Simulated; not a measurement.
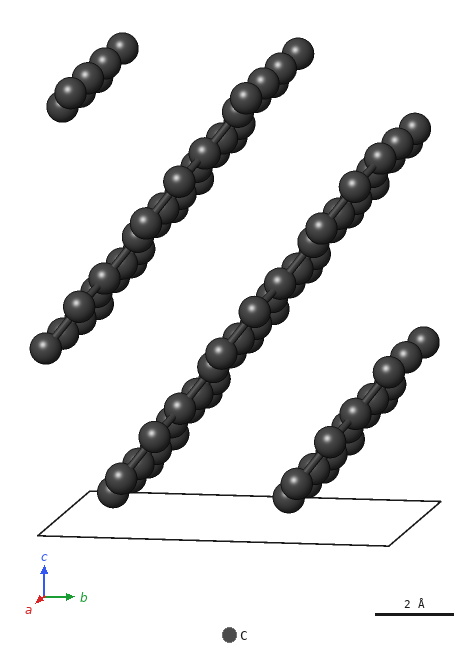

This is a (1 0 −1) slab of C as cut from the relaxed bulk. A ball-and-stick model of the 3 × 2 repeat of the cell, outlined in the plane, without the vacuum, seen slightly off an axis.

Method: DFT PBEsol, scalar-relativistic, plane waves, PAW. Set-up: plane-wave cutoff 420 eV; occupations gaussian; no spin polarisation. The k-mesh is chosen for each cell (14×14×8, 11×6×1). Smearing widths differ between the runs.

Now this is done to it. The atoms of the slab are relaxed at the bulk's in-plane cell.

> What does the calculation give for the changed structure?

The surface energy (mean of the two faces) falls from 4.97 to 4.80 J/m². The top spacing, between the C and C planes, goes from 0.56 to 0.44 Å (−20.9 %), the bottom one (C to C) from 0.56 to 0.44 Å (−20.9 %). The work function of the top face goes from 6.26 to 5.68 eV. The cell doesn't change. The largest moves relative to the layer's centre, 0.37 Å, are those of C atoms. Among the bonded contacts that change: C–C 1.420 → 1.375 to 1.470 Å.

The changed structure in the same view:

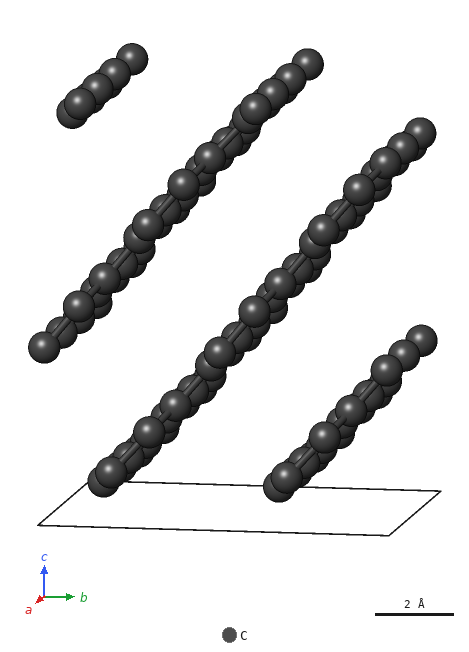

Wall-clock times, where recorded: PBEsol single point (2 runs, 2 to 14 atoms), 13 to 52 s each; PBEsol relaxation (14 atoms), 6.8 min. They ran on one thread of Arm Neoverse N1 or Arm Neoverse V1. This isn't a like-for-like benchmark. The hosts were shared with other jobs. The program was a development build.
